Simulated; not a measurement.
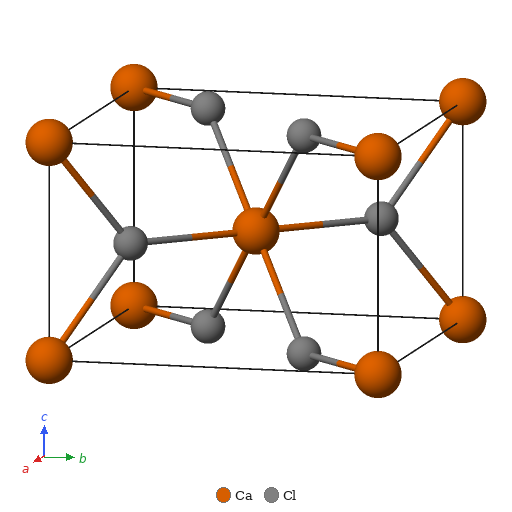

System: CaCl₂, space group P4_2/mnm (No. 136). The picture shows the conventional cell.

Structure:
```cif
data_structure
_symmetry_space_group_name_H-M 'P 1'
_symmetry_Int_Tables_number 1
_cell_length_a 6.3463
_cell_length_b 6.3463
_cell_length_c 4.1320
_cell_angle_alpha 90.000
_cell_angle_beta 90.000
_cell_angle_gamma 90.000
_cell_volume 166.42
loop_
_atom_site_label
_atom_site_type_symbol
_atom_site_fract_x
_atom_site_fract_y
_atom_site_fract_z
_atom_site_occupancy
Ca1 Ca 0.50000 0.50000 0.50000 1
Ca2 Ca 0.00000 0.00000 0.00000 1
Cl1 Cl 0.69671 0.69671 0.00000 1
Cl2 Cl 0.80329 0.19671 0.50000 1
Cl3 Cl 0.30329 0.30329 0.00000 1
Cl4 Cl 0.19671 0.80329 0.50000 1
```

How it was computed, with an electronic-structure code: perturbation theory at the zone centre of a relaxed insulator, optical modes (intensities summed over a level), dielectric tensors and Born charges, a negative frequency is imaginary, spin-unpolarised plane waves. Level: PBEsol.

periodic directions 3; potentials PAW; wave cutoff 420 eV; k mesh 4×4×6.

What does the calculation give for the infrared spectrum of the zone-centre phonons?

One mode is imaginary, the softest at 13.4i cm⁻¹, so the structure is dynamically unstable. The strongest infrared line is at 238.6 cm⁻¹, followed by 219.4 (92 % of it), 212.9 (41 % of it) and 78.1 (19 % of it).

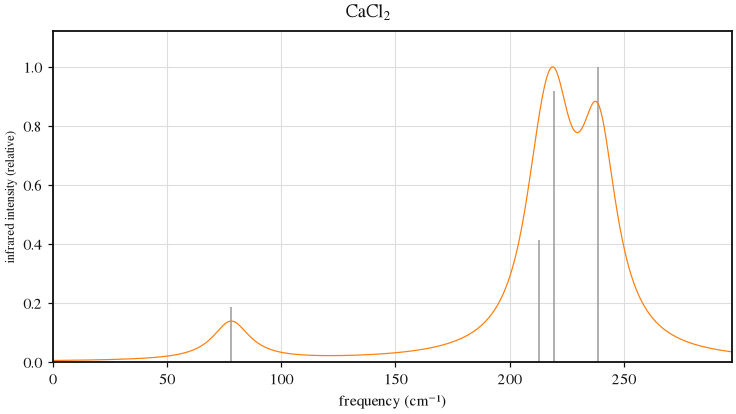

Lines are broadened by Lorentzians of 20 cm⁻¹ full width; the spectrum is scaled to its strongest line. These are zero-field (TO) frequencies; inactive modes don't show. Modes with imaginary frequency are left out of the spectrum.

Run time: the PBEsol phonon run behind this took 2.5 min of wall time on 2 threads of AMD EPYC 7R13 (Zen 3), with a peak memory of 1.4 GiB. Launch command: `dft run input.yaml --threads 2 --pin off --max-ram 29491MiB --backend cpu --events-out ev --progress --plain --runs-dir out`. The host was shared with other jobs. The program was a development build.
